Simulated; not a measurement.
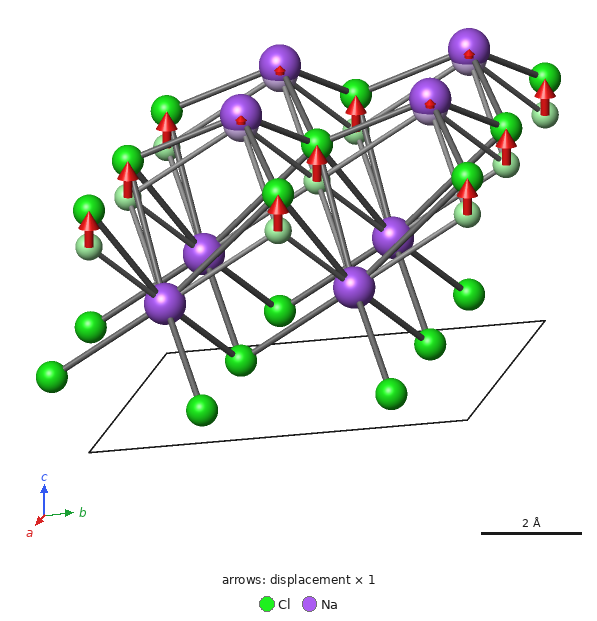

This is a constrained relaxation of a slab of composition NaCl (cut from the Fm-3m phase). The starting structure is drawn faded, the final one solid; red arrows show the displacements, at their true length.

A ball-and-stick model of the cell of the calculation, outlined in the plane, without the vacuum (origin shifted), seen slightly off an axis.

Case: clean slab, lower planes held. The slab is the (1 1 1) face of NaCl. 8 atoms are held fixed.

Level of theory: DFT PBE, scalar-relativistic, plane waves, PAW. Set-up: plane-wave cutoff 420 eV; k-point mesh 2 × 2 × 1; occupations gaussian; smearing width 0.05 eV; no spin polarisation; dipole correction; atoms relaxed in a fixed cell; force threshold 0.03 eV/Å; at most 70 steps.

Atoms of which element are displaced furthest, and by how much?

Chlorine: up to 0.76 Å, against 0.18 Å for sodium.

What did the optimiser do to the structure, and how much energy did it gain?

The largest moves, 0.76 Å, are those of Cl atoms. By element the largest moves are Cl 0.76 Å, Na 0.18 Å. The lattice vectors keep their values. Near-neighbour distances that change, for instance: Cl–Na 2.848 → 3.342 Å, Cl–Na 2.848 → 2.560 Å. Bond angles that change, for instance: Na–Cl–Na 90.0° → 103.7°, Cl–Na–Cl 90.0° → 103.7°. The energy falls by 1.276 eV per cell of the calculation in 5 geometry steps. Largest force component left free by the constraints: 1.1 eV/Å at the start, 0.0024 eV/Å at the end. Cost: 22 s on 4 threads of Arm Neoverse V1 (shared host), peak memory 1.3 GiB.

Limits of the set-up: the k-point mesh may be coarse for a cell with partly filled bands.
